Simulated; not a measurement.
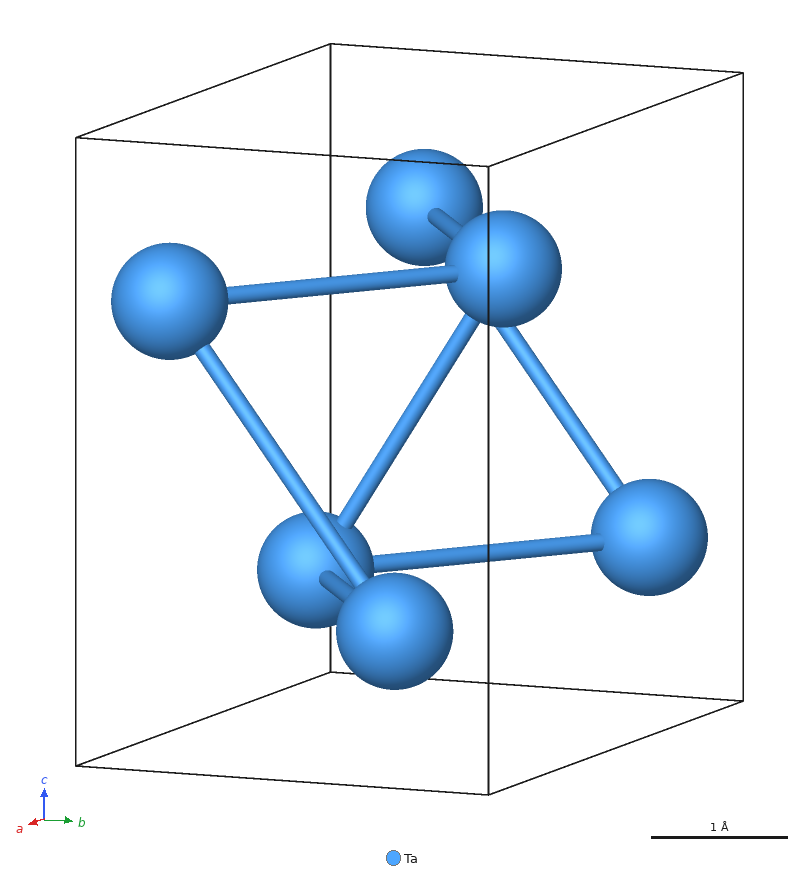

An orthographic ball-and-stick view of the structure, slightly off an axis. The frame is the conventional unit cell; atoms at its boundary are shown with their periodic copies.

Cell constants: a = 4.69 Å, b = 3.32 Å, c = 4.69 Å, α = 90.00°, β = 90.00°, γ = 90.00°.

### How many atoms count towards one cell?

4 (tantalum), counting shared atoms by their share.

### Which of the Bravais lattices applies?

Base-centred orthorhombic.

### Which of the 230 space groups is it?

Cmcm (No. 63), with Ta on 4c.

### Describe the connectivity.

The bonds build a three-dimensional framework.

Origin of the cell: a structure as deposited in the Crystallography Open Database. The cell was then strained or its atoms displaced on purpose. It was the input of a calculation with the program.

At this level of theory the run's own cell isn't at rest (force components up to 1.0 eV/Å), so its distances can differ from those at equilibrium, the more so the softer the solid.

Cost: the PBE single point behind this (2 atoms in its input) took 38 s of wall time on 2 threads of Intel Xeon at 2.5 GHz (Skylake/Cascade Lake), with a peak memory of 0.8 GiB. The host was shared with other jobs. The program was a development build.
